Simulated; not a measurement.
SnO$_{2}$

Input file:

```
crystal:
  lattice:
    - [9.334676, 0.0, 0.0]
    - [0.0, 3.224565, 0.0]
    - [0.0, 0.0, 11.35355]
  atoms:
    - { symbol: Sn, position: [0.412637, 0.75, 0.602699] }
    - { symbol: Sn, position: [0.087363, 0.25, 0.102699] }
    - { symbol: Sn, position: [0.912637, 0.75, 0.897301] }
    - { symbol: Sn, position: [0.587363, 0.25, 0.397301] }
    - { symbol: Sn, position: [0.552428, 0.25, 0.88302] }
    - { symbol: Sn, position: [0.447572, 0.75, 0.11698] }
    - { symbol: Sn, position: [0.052428, 0.25, 0.61698] }
    - { symbol: Sn, position: [0.947572, 0.75, 0.38302] }
    - { symbol: O, position: [0.92099, 0.75, 0.571247] }
    - { symbol: O, position: [0.07901, 0.25, 0.428753] }
    - { symbol: O, position: [0.42099, 0.75, 0.928753] }
    - { symbol: O, position: [0.57901, 0.25, 0.071247] }
    - { symbol: O, position: [0.033557, 0.75, 0.213889] }
    - { symbol: O, position: [0.966443, 0.25, 0.786111] }
    - { symbol: O, position: [0.533557, 0.75, 0.286111] }
    - { symbol: O, position: [0.466443, 0.25, 0.713889] }
    - { symbol: O, position: [0.615689, 0.75, 0.513064] }
    - { symbol: O, position: [0.384311, 0.25, 0.486936] }
    - { symbol: O, position: [0.115689, 0.75, 0.986936] }
    - { symbol: O, position: [0.884311, 0.25, 0.013064] }
    - { symbol: O, position: [0.804554, 0.25, 0.352195] }
    - { symbol: O, position: [0.195446, 0.75, 0.647805] }
    - { symbol: O, position: [0.695446, 0.75, 0.852195] }
    - { symbol: O, position: [0.304554, 0.25, 0.147805] }
kpoints:
  mp_grid: { grid: [3, 6, 2] }
scf:
  occupations: { method: fermi_dirac, width: 0.02 }
hamiltonian:
  xc: lda
  pseudopotentials: { kind: paw, frozen_core: stored }
output:
  forces: true
  stress: true
  populations: true
  efg: { quadrupole_moments_barn: { Sn: -0.132, O: -0.02558 } }
  write_density: true
  write_potential: true
  elf: true
  volumetric_format: npy
```

Launched as:

```sh
dft run input.yaml --threads 1 --pin off --max-ram 3072MiB --backend cpu --events-out ev --progress --plain --runs-dir out
```

Below, planes, directions and counts refer to the conventional cell (a = 9.33 Å, b = 3.22 Å, c = 11.35 Å, α = 90.00°, β = 90.00°, γ = 90.00°).

Space group Pnma; a structure from a database of computed crystals, not necessarily the ambient phase; not relaxed (largest force 0.6 eV/Å); computed pressure about −9 GPa in this cell.

These are results of DFT, LDA, plane-wave PAW, default files, scalar-relativistic, frozen cores, not measurements.

Predict the valence pseudo-density and electron localisation function between the atoms.

Sn–O (2.09 Å): the density is about 0.63 e/Å³ at the midpoint; the ELF peaks at about 0.80 in the valence shell of O, 0.6 Å from its nucleus, and is about 0.25 at the midpoint (no localised pair shows between them).
Sn–O (2.15 Å): the density is about 0.57 e/Å³ at the midpoint; the ELF peaks at about 0.85 in the valence shell of O, 0.6 Å from its nucleus, and is about 0.25 at the midpoint (no localised pair shows between them).

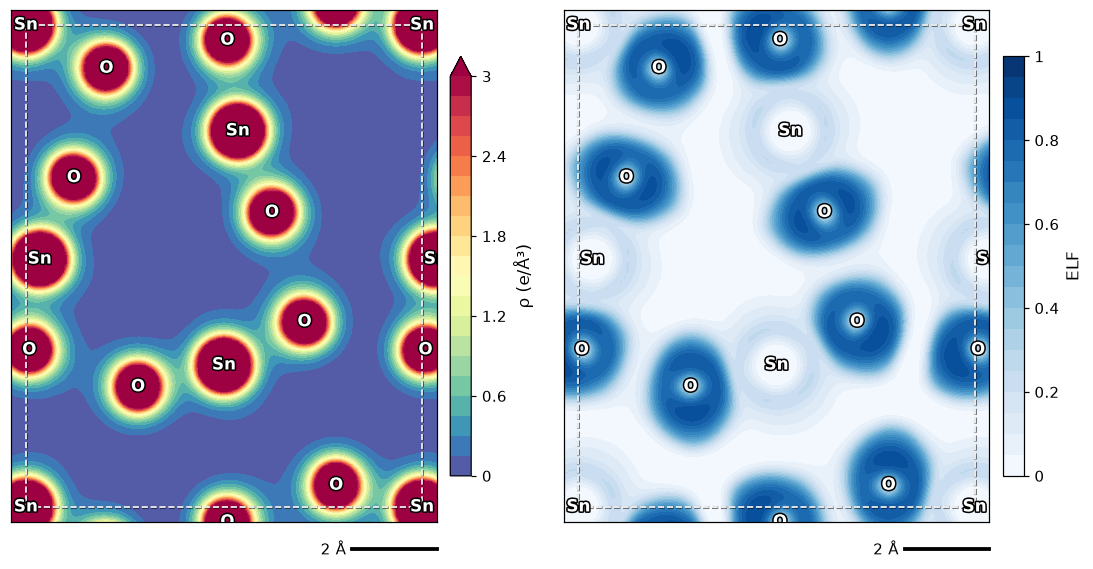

Computed valence pseudo-density and electron localisation function on the (010) plane of the conventional cell, in this order. 

The density is the valence pseudo-density of a PAW calculation; it isn't the true density close to the nuclei.

Cost: the run behind this (24 atoms in its input) took 46 s of wall time on one thread of Intel Xeon Platinum 8488C (Sapphire Rapids), with a peak memory of 0.86 GiB. The host was shared with other jobs. The program was a development build.
